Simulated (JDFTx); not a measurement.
**Ag: 7 runs along one coordinate**

System: Ag (Fm-3m, 1 atom in the cell).
Method: Kohn-Sham DFT of a periodic cell, PBEsol, PseudoDojo-SR-PBEsol-0.4.1-standard, no spin polarisation (JDFTx 1.7.0 (patched build)).

The 7 runs differ only in the geometry, by an even scaling of the cell at fixed fractional positions. The structure derives from an entry of the Crystallography Open Database.

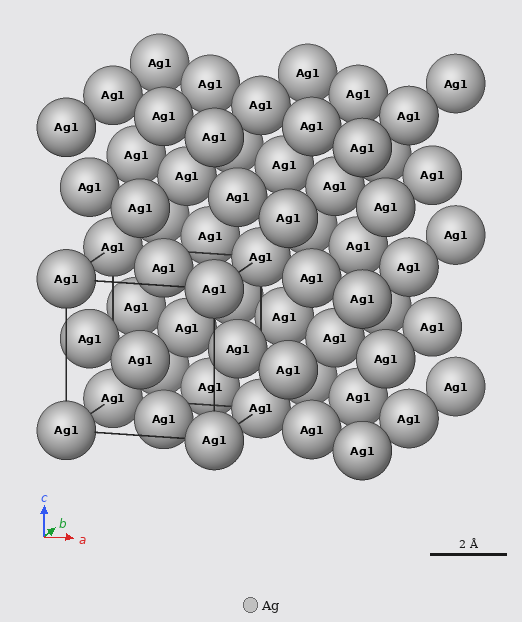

Figure 1. The structure of run 4 (spheres-only view of the cell 4 times as large as that of the calculation, set on its symmetry axes, repeated 2 × 2 × 2, seen slightly off an axis; atoms are numbered from 1 in the order of the input). An atom can appear more than once, as a periodic image.

**Input of run 4**
```
lattice \
    0.0000000000     3.8602380411     3.8602380411 \
    3.8602380411     0.0000000000     3.8602380411 \
    3.8602380411     3.8602380411     0.0000000000
coords-type Lattice
ion Ag     0.0000000000     0.0000000000     0.0000000000 1

ion-species pseudo/Ag.upf
elec-cutoff 41
elec-ex-corr gga-PBEsol
kpoint-folding 11 11 11
elec-smearing Fermi 0.0018374661
elec-n-bands 15
electronic-SCF nIterations 100 energyDiffThreshold 1e-09
electronic-minimize nIterations 30 energyDiffThreshold 1e-7
forces-output-coords Cartesian

dump-name run.$VAR
dump End Ecomponents EigStats BandEigs Kpoints Forces Stress
```

Command:
```bash
jdftx -c 1 -i Ag.in -o Ag.out
```

Run 2 differs from it as follows:
```diff
-    0.0000000000     3.8602380411     3.8602380411 \
-    3.8602380411     0.0000000000     3.8602380411 \
-    3.8602380411     3.8602380411     0.0000000000
+    0.0000000000     3.8080662666     3.8080662666 \
+    3.8080662666     0.0000000000     3.8080662666 \
+    3.8080662666     3.8080662666     0.0000000000
```

**Results, with one run withheld**

```tsv
run	volume per atom (Å³)	free energy per atom, from the lowest run given (meV)	pressure (GPa)
1	16.025	8.26	4.61
2	16.366	?	?
3	16.707	0.00	−0.91
4	17.048	3.91	−3.08
5	17.389	12.19	−5.01
6	17.730	24.27	−6.67
7	18.071	39.54	−8.07
```

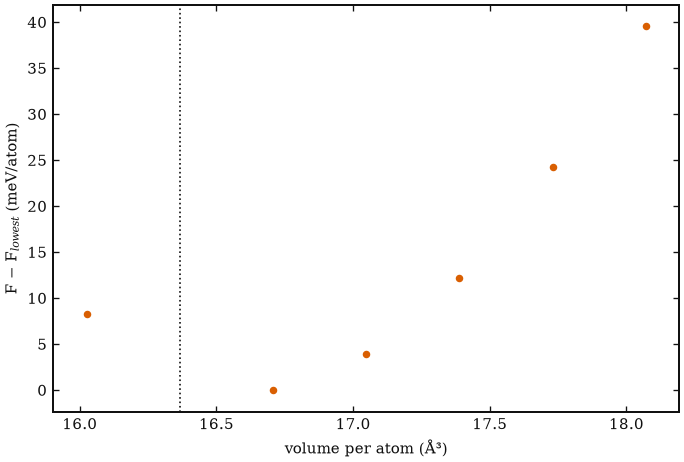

Figure 2. Free energy per atom of the runs given; the dotted line marks run 2.

Fit the runs given and predict run 2.

A cubic polynomial in V^(−2/3) (the Birch–Murnaghan form), fitted to the 6 runs given, misses them by at most 0.01 meV per atom. With x = V^(−2/3) − 0.15043 Å⁻², it reads F = 5.7302 − 3689.8 x + 5.5839e+05 x² + 4.3278e+06 x³ (meV per atom). At run 2 it gives 1.18 meV per atom, and the run itself gives 1.19. The slope of the fit gives a pressure −dF/dV of 1.87 GPa there, and the run prints 1.67 GPa. The two needn't agree exactly: the fit is approximate, and the printed stress is taken on a finite basis. The fit has its minimum at 16.609 Å³ per atom, where V d²F/dV² gives 121 GPa: the bulk modulus at this level, since symmetry fixes the shape and the positions.

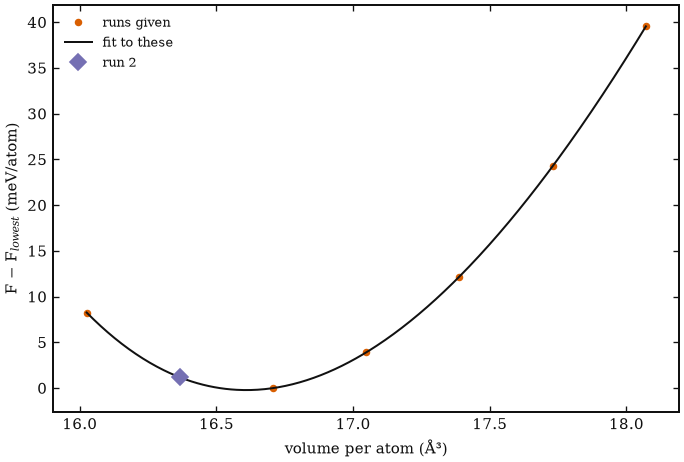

Figure 3. The fit and the withheld run.

**Some lines of the output (run 2)**
```
[...]
unit cell volume = 110.444
     Etot =     -147.3974649568281450
        F =     -147.3975390922883832
	HOMO-LUMO gap: +0.005041
	Optical gap  : +0.113287 at state 31 ( [ +0.000000 +0.363636 +0.454545 ] spin 0 )
```

Time and hardware: 7 timed runs behind this (PBEsol equation of state) needed 20 to 46 s of wall time each (median 23 s), on one thread of AMD EPYC 7R43 (Zen 3). The hosts were shared with other jobs, which can slow a run.
